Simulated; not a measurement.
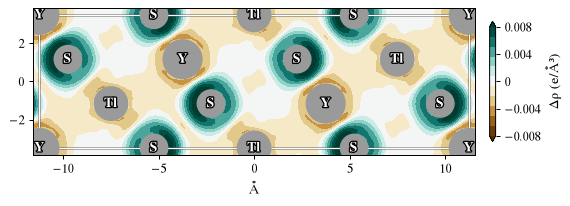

YTlS₂: difference of two self-consistent densities at the same geometry, ρ(r2SCAN) − ρ(PBE), on the (110) plane of the conventional cell. Grey discs cover the cores, where the PAW densities can't be compared. Cores are masked to 1.0 Å (Y), 0.9 Å (Tl) and 0.7 Å (S).

Space group R-3m. Spin-orbit coupling, left out here, splits and shifts the levels of such heavy elements, by tenths of an eV up to several eV. The cell comes from a database of computed structures, not from a measurement.

Both runs: unnamed code, scalar-relativistic, plane waves and PAW, same cutoff, k-points and PAW files (made with PBE).

```xyz
12
Lattice="4.0198 0.0000 0.0000 -2.0099 3.4813 0.0000 0.0000 0.0000 22.4647" Properties=species:S:1:pos:R:3 pbc="T T T"
Y     0.0000    0.0000    0.0000
Y     2.0099    1.1604    7.4881
Y     0.0000    2.3209   14.9765
Tl    0.0000    2.3209    3.7442
Tl    0.0000    0.0000   11.2323
Tl    2.0099    1.1604   18.7205
S     2.0099    1.1604    1.4872
S     0.0000    2.3209    8.9753
S     0.0000    0.0000   16.4637
S     0.0000    0.0000    6.0010
S     2.0099    1.1604   13.4894
S     0.0000    2.3209   20.9775
```

How does the change of level move the electrons?

Against PBE, and outside the masked cores, the largest gain lies at the edge of the masked core of S, and the largest loss, 0.005 e/Å³, lies 1.2 Å from an yttrium nucleus and 1.8 Å from a sulfur one.
Bader charges are Y +1.95, Tl +0.59 and S −1.27 e with PBE and Y +2.03, Tl +0.62 and S −1.33 e with r2SCAN.
At this volume the pressure is 1 GPa with PBE and 0 GPa with r2SCAN.
The gap on the mesh is 1.58 eV with PBE and 1.87 eV with r2SCAN.

Run times: of two timed runs behind this (inputs of 4 atoms), the shorter took 39 s of wall time and the longer 54 s, on one thread of Arm Neoverse V1. Launch command: `dft run input.yaml --threads 1 --pin off --max-ram 2560MiB --backend cpu --events-out ev --progress --plain --runs-dir out`. The hosts were shared with other jobs. The program was a development build.
